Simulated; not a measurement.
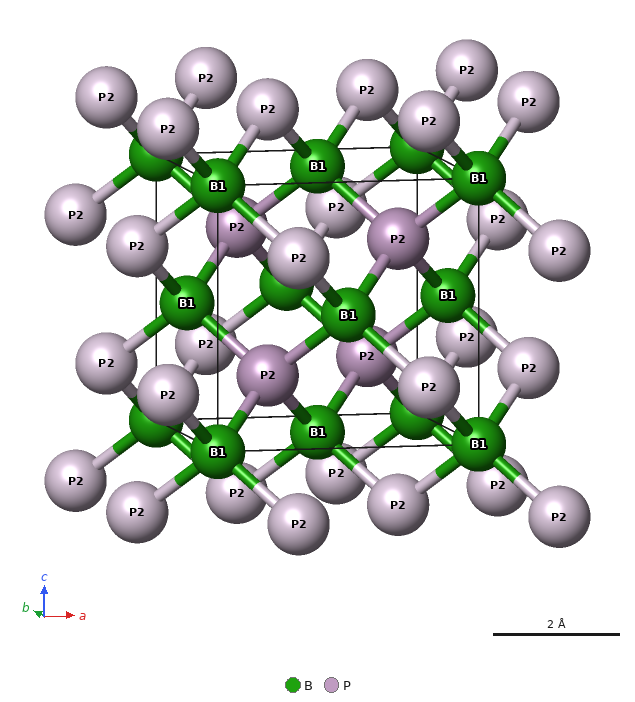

Fig. 1: The structure as given in the input (ball-and-stick view of the cell 4 times as large as that of the calculation, set on its symmetry axes, seen slightly off an axis; neighbours outside the cell are drawn fainter; atoms are numbered from 1 in the order of the input). Near neighbours in the crystal (not all of them lie inside the picture): B has 4 P at 1.86 Å; P has 4 B at 1.86 Å.

## BP: single-point calculation

- system: BP (F-43m, 2 atoms in the cell)
- method: DFT, LDA, plane waves, PAW, no spin polarisation

The structure derives from an entry of the Crystallography Open Database. Figures and captions count atoms from 1; the log counts them from 0 in places.

**What the program printed**
```
Warning: output.stress: scf.convergence.dr2_threshold = 1e-9 eV is looser than the 2e-10 eV advised for a printed stress (1e-10 eV for each atom of the cell: 2). What an SCF threshold leaves in a stress goes as its square root, and in the free energy as the threshold itself, and one threshold admits the most on a small cell: of the crystals measured, under no hybrid functional and no lock of the moments, on runs that ended without the residual-converged pass, on stresses that held no estimate of that error, the worst erred by over 100 MPa in a component at 1e-7 eV an atom and by under 5 at 1e-10. Set scf.convergence.dr2_threshold to 2e-10 eV or tighter. The threshold is an SCF's pass mark: one that does not reach it within its budget of iterations ends unconverged, or closes short of it on a stop that the run arms, and scf.convergence.dr2_threshold's page says what that costs each kind of run
Engine: dft, x86_64-unknown-linux-gnu
Pseudopotentials: kind: paw
Pseudopotential: B, paw, valence charge 3, recommended cutoff 420 eV (normal), B.paw
Pseudopotential: P, paw, valence charge 5, recommended cutoff 420 eV (normal), P.paw
Functional definition: SPW92
  exchange = slater_x
  correlation = pw_c
Crystal: 2 atoms, lattice volume = 19.705 Å³
Basis set: ecut = 450 eV, 411 PW (Γ)
Bands: 8, of which v1, the nominal top of the filled ones, is band 4 counted from 1 (3 counted from 0)
Symmetry: 24 space group operations
Space group: F-43m (ITA 216), of the structure as read, at distance tolerance 2.7e-5 Å
k-points: 47 of 1000 (time reversal used)
Non-local potential: B, projectors of the file, l = 0: 2, l = 1: 2, l = 2: 1
Non-local potential: P, projectors of the file, l = 0: 2, l = 1: 2, l = 2: 2
PAW form: soft (Blöchl's): semilocal exchange-correlation on the pseudo side does not see the compensation charge
PAW frozen core: B, regenerated for the run's functional, and the local potential with it (the file was generated under x = pbe(κ = 0.804, μ = 0.2195149727645171), c = pbe(β = 0.06672455060314922))
PAW frozen core: P, regenerated for the run's functional, and the local potential with it (the file was generated under x = pbe(κ = 0.804, μ = 0.2195149727645171), c = pbe(β = 0.06672455060314922))
PAW one-centre angular grid: B, 110 points (default); XC on 64 Gauss nodes
PAW one-centre angular grid: P, 110 points (default); XC on 64 Gauss nodes
Initial density: superposition of atomic densities (neutral atoms: chi_scale 0, normalization atom), corrected by the library's trained network
Initial wavefunctions: pseudopotential atomic-orbital guess
Functional: x = slater, c = lda
SCF iter   1: F=—  HF=-876.381283 eV  |F-HF|=—  |Δ(HF+E_count)|=         —  Δρ=5.82e-3  dr2=3.62e-3  ethr=1.77e-3  ⟨swp⟩=4.5  Hψ=2703  notcnv=0  defer=83
preconditioner: auto → none  [insulator: Δε(μ)=0.959 eV  Ē_g=14.012 eV  n_scr=0 (ndim 8)  ℏωp=23.7 eV  f_vac=0.000  ε∞_Penn≈3.9]
SCF iter   2: F=—  HF=-876.380768 eV  |F-HF|=—  |Δ(HF+E_count)|=   5.16e-4  Δρ=2.71e-3  dr2=7.00e-4  ethr=4.52e-5  ⟨swp⟩=2.2  Hψ=871  notcnv=0  defer=92
SCF iter   3: F=—  HF=-876.380656 eV  |F-HF|=—  |Δ(HF+E_count)|=   1.11e-4  Δρ=9.31e-4  dr2=9.68e-5  ethr=8.75e-6  ⟨swp⟩=2.9  Hψ=639  notcnv=0  defer=89
SCF iter   4: F=—  HF=-876.380639 eV  |F-HF|=—  |Δ(HF+E_count)|=   1.79e-5  Δρ=1.22e-4  dr2=3.12e-6  ethr=1.21e-6  ⟨swp⟩=1.0  Hψ=380  notcnv=0  defer=72
SCF iter   5: F=—  HF=-876.380638 eV  |F-HF|=—  |Δ(HF+E_count)|=   7.97e-7  Δρ=1.88e-5  dr2=5.41e-8  ethr=3.90e-8  ⟨swp⟩=2.2  Hψ=557  notcnv=0  defer=53
SCF iter   6: F=—  HF=-876.380637 eV  |F-HF|=—  |Δ(HF+E_count)|=   5.28e-7  Δρ=5.40e-6  dr2=6.28e-9  ethr=6.76e-10  ⟨swp⟩=2.1  Hψ=540  notcnv=0  defer=39
SCF iter   7: F=-876.380637 eV  HF=-876.380637 eV  |F-HF|=5.69e-10  |Δ(HF+E_count)|=   1.93e-9  Δρ=1.79e-6  dr2=7.39e-10  ethr=1.25e-11  ⟨swp⟩=7.0  Hψ=2062  notcnv=0
SCF 1 converged in 7 iterations: F = -876.380637 eV  dr2 = 7.39e-10
  greatest PAW one-centre occupation: 0.781 electrons in one spin orbital (limit 2), on the P atom at site 1 (counted from 0), in its partial waves of l = 0
SCF converged after 7 iterations
Free energy (F): -876.380637 eV
Harris-Foulkes:  -876.380637 eV  (|F-HF|=5.69e-10)
Internal energy: -876.380637 eV  (E = F + TS)
E sigma→0 (E₀):  -876.380637 eV
Fermi energy:    11.507137 eV
--- Per-component energies (eV) ---
  E_band       = 34.987892
  E_kinetic    = 131.290149
  E_local      = -58.305298  (includes V_loc(G=0)·N_el)
  E_nonlocal   = 48.378464
  E_hartree    = 15.017037
  E_xc         = -97.475774
  E_vxc        = -104.460599  (∫ρ·V_xc dr)
  E_paw        = -613.281492  (= ΣΔE_a)
  E_vpaw       = -11.948859  (= ΣTr[D̂ρ^β])
  E_aug_tail   = 0.000000  (compensation charges beyond the density's cutoff)
  E_ewald      = -302.166909
  E_core_change = 0.163186  (= ΣΔE_core)
  E_smearing   = -0.000000  (= −TS)
  E_closure    = -0.000000  (closes the sum)
  Σ components = -876.380637   (vs F -876.380637, Δ=0.00e0)
--- Forces (eV/Å), atoms counted from 1 ---
  atom   1  B     -0.00000000    -0.00000000    -0.00000000
  atom   2  P      0.00000000    -0.00000000     0.00000000
  max |Σ_I F_I| component: 4.26e-16 eV/Å
--- Stress (GPa, compression-positive) ---
       31.529332       0.000000      -0.000000
        0.000000      31.529332       0.000000
       -0.000000       0.000000      31.529332
  P = ⅓ Tr σ = 31.5293 GPa (315.293 kbar)
--- Band table (eV; the first three rows and the last of 47) ---
  k-point 0: bands = ["-5.4610", "11.5071", "11.5071", "11.5071", "15.2169", "15.2169", "15.2169", "21.5712"]
  k-point 1: bands = ["-5.2554", "10.0916", "11.1751", "11.1751", "15.6787", "15.6787", "15.7908", "21.8577"]
  k-point 2: bands = ["-4.6439", "7.5038", "10.5545", "10.5545", "16.2637", "16.4427", "16.4427", "22.3356"]
  k-point 46: bands = ["0.6873", "2.7694", "5.0122", "5.1444", "16.0501", "17.2776", "20.7057", "21.1914"]
```

The run was set up as follows.

**The input**
```yaml
crystal:
  lattice:
    - [0.0, 2.1437829041, 2.1437829041]
    - [2.1437829041, 0.0, 2.1437829041]
    - [2.1437829041, 2.1437829041, 0.0]
  atoms:
    - { symbol: B, position: [0.0, 0.0, 0.0] }
    - { symbol: P, position: [0.75, 0.75, 0.75] }
basis:
  ecutwfc: "450 eV"
kpoints:
  mp_grid: { grid: [10, 10, 10] }
hamiltonian:
  xc: lda
scf:
  occupations: { method: fixed }
  convergence: { dr2_threshold: 1.0e-09 }
output:
  forces: true
  eigenvalues: true
  stress: true
```

Launch command:
```bash
dft run input.yaml --threads 1 --pin off --max-ram 3072MiB --backend cpu --events-out ev --progress --plain --runs-dir out
```

**Results in brief**

```json
{"quantity": "outcome", "value": "converged"}
{"quantity": "space group (tolerance 0.01 Å)", "value": "F-43m (216)"}
{"quantity": "electrons treated", "value": "8"}
{"quantity": "free energy", "value": "−876.3806 eV"}
{"quantity": "Fermi energy", "value": "11.507 eV"}
{"quantity": "gap on the k-point mesh", "value": "0.97 eV"}
{"quantity": "pressure", "value": "31.53 GPa"}
{"quantity": "largest force (length of the vector)", "value": "under 0.001 eV/Å"}
{"quantity": "hardware", "value": "1 thread of AMD EPYC (Zen 5), 64 GiB of memory available, shared host"}
{"quantity": "peak memory", "value": "0.33 GiB"}
```

Settings noted for this run: hamiltonian.xc set to lda (from pbe); basis.ecutwfc set to 450 eV (from 420); scf.convergence.dr2_threshold set to 1e-09. The program warns: the SCF threshold is looser than advised for the printed stress. The cell is under a pressure of 32 GPa at this level, so it is not at its volume of zero pressure.

Run time: the run behind this (2 atoms in its input) took 0.49 s on one thread of AMD EPYC 9R45 (Zen 5). The machine was shared with other jobs. The program was a development build.
